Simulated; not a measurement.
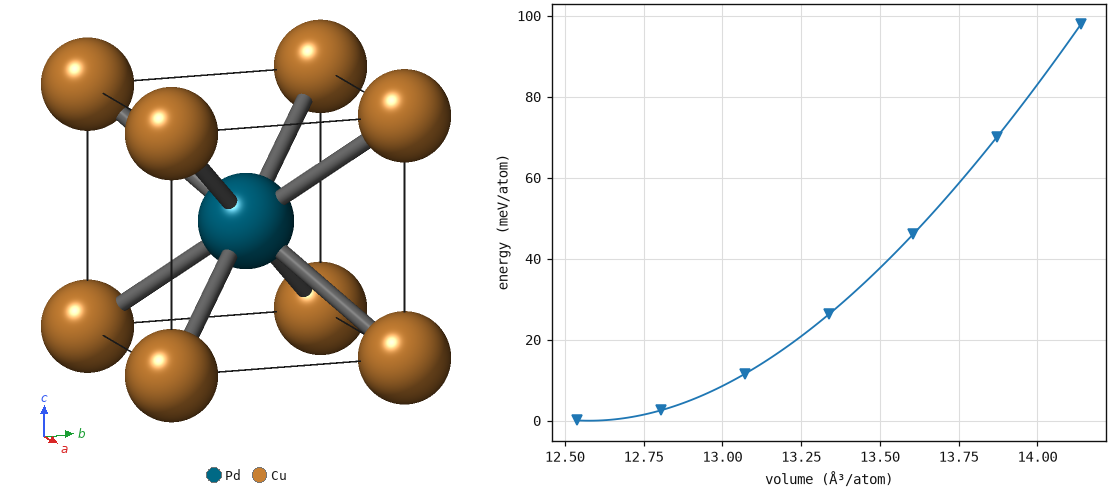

The figure shows the energy against volume for CuPd, space group Pm-3m (No. 221). The conventional cell is drawn beside the plot.

Starting cell:
```cif
data_structure
_symmetry_space_group_name_H-M 'P 1'
_symmetry_Int_Tables_number 1
_cell_length_a 2.9880
_cell_length_b 2.9880
_cell_length_c 2.9880
_cell_angle_alpha 90.000
_cell_angle_beta 90.000
_cell_angle_gamma 90.000
_cell_volume 26.68
loop_
_atom_site_label
_atom_site_type_symbol
_atom_site_fract_x
_atom_site_fract_y
_atom_site_fract_z
_atom_site_occupancy
Pd1 Pd 0.50000 0.50000 0.50000 1
Cu1 Cu 0.00000 0.00000 0.00000 1
```

Computed with an electronic-structure code: plane-wave DFT, no spin polarisation; energies at scaled volumes of the given cell, shape and fractions fixed, counted from the fit's minimum, third-order Birch-Murnaghan fit. Level: LDA.

- k mesh: 9×9×9
- occupations: Fermi–Dirac
- smearing width: 0.05 eV
- potentials: built-in PAW
- wave cutoff: 420 eV
- density cutoff: 1680 eV

This calculation gives: equilibrium volume 12.58 Å³/atom and bulk modulus 207 GPa.

Now the level changes from LDA to PBEsol. What happens?

The equilibrium volume rises from 12.58 to 12.99 Å³/atom (+3.3 %) and the bulk modulus falls from 207 to 185 GPa (−11 %).

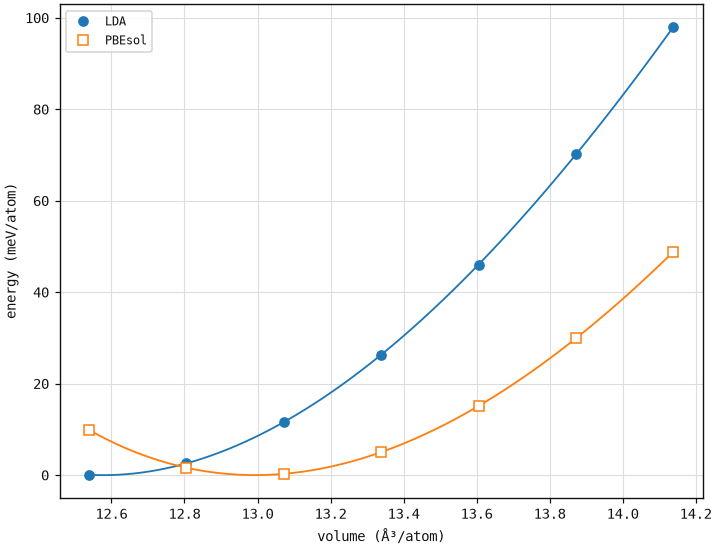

The two results together.

For LDA, limits of the calculation: the fit and the printed pressures may not fully agree, or the minimum may lie near the end of the range.

V0 and the bulk modulus come from third-order Birch–Murnaghan fits.

Wall-clock times with 2 atoms in the input: PBEsol single point (7 runs), 3 to 4.9 s each; LDA single point (7 runs), 3.7 to 6.3 s each; PBEsol equation of state, 25 s; LDA equation of state, 32 s. They ran on 2 threads of Intel Xeon at 2.5 GHz (Skylake/Cascade Lake). This isn't a like-for-like benchmark. The hosts were shared, and the program was a development build.
